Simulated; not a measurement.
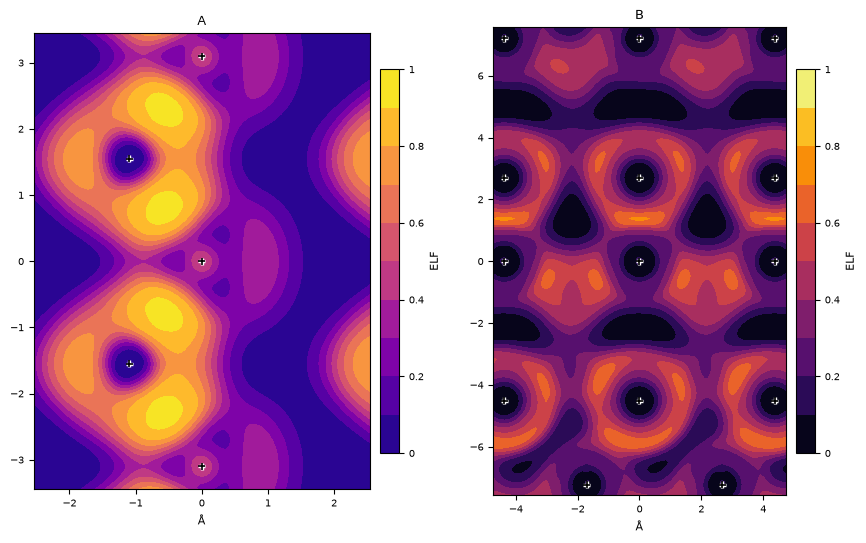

The ELF of 2 systems, each on a plane through atoms (crosses mark nuclei in the plane).

Theory: DFT PBE, scalar-relativistic, plane waves, PAW.

System 1: SiC, the (011) plane of the conventional cell. Space group F-43m; PAW files of the earlier set (soft_1).

```
CELL_PARAMETERS angstrom
4.37945 0.00000 0.00000
0.00000 0.00000 -4.37945
0.00000 4.37945 0.00000
ATOMIC_POSITIONS crystal
Si 0.50000 0.50000 0.00000
Si 0.00000 0.50000 0.50000
Si 0.00000 0.00000 0.00000
Si 0.50000 0.00000 0.50000
C 0.75000 0.75000 0.25000
C 0.25000 0.75000 0.75000
C 0.25000 0.25000 0.25000
C 0.75000 0.25000 0.75000
```

System 2: GaSb, the (010) plane of the conventional cell. Space group P1; a point of a scan over the structure, not its minimum; a cell that goes back to a database of computed crystals (as listed there, or changed since), not necessarily the ambient phase; not relaxed (largest force 0.8 eV/Å); PAW files of the earlier set (soft_1).

```xyz
8
Lattice="-2.1900 3.7932 0.0000 -4.3801 0.0000 0.0000 -1.2167 1.2644 14.4331" Properties=species:S:1:pos:R:3 pbc="T T T"
Ga   -2.1900    1.2644    2.2578
Ga   -2.1900    1.2644    9.4743
Ga   -4.3800    2.5288   13.0826
Ga   -4.3801    2.5288    5.8660
Sb   -2.1900    1.2644    4.9581
Sb   -2.1900    1.2644   12.1746
Sb   -4.3801    2.5288    1.3498
Sb   -4.3801    2.5288    8.5663
```

> Which map belongs to which system?

Panel A is system 1, SiC: the plane holds Si and C. Si–C (1.90 Å): the ELF peaks at about 0.95 between the atoms (a shared electron pair). Panel B is system 2, GaSb: the plane holds Ga and Sb. Ga–Sb (2.70 Å): the ELF peaks at about 0.70 between the atoms.

Wall times: PBE cell relaxation (2 atoms), 7.6 s on one thread of Arm Neoverse V2; PBE single point (8 atoms), 98 s on 4 threads of Arm Neoverse V1. Launch command of the longer: `dft run input.yaml --threads 4 --pin off --max-ram 8192MiB --backend cpu --events-out ev --progress --plain --runs-dir out`. This isn't a like-for-like benchmark. The hosts were shared with other jobs. The program was a development build.
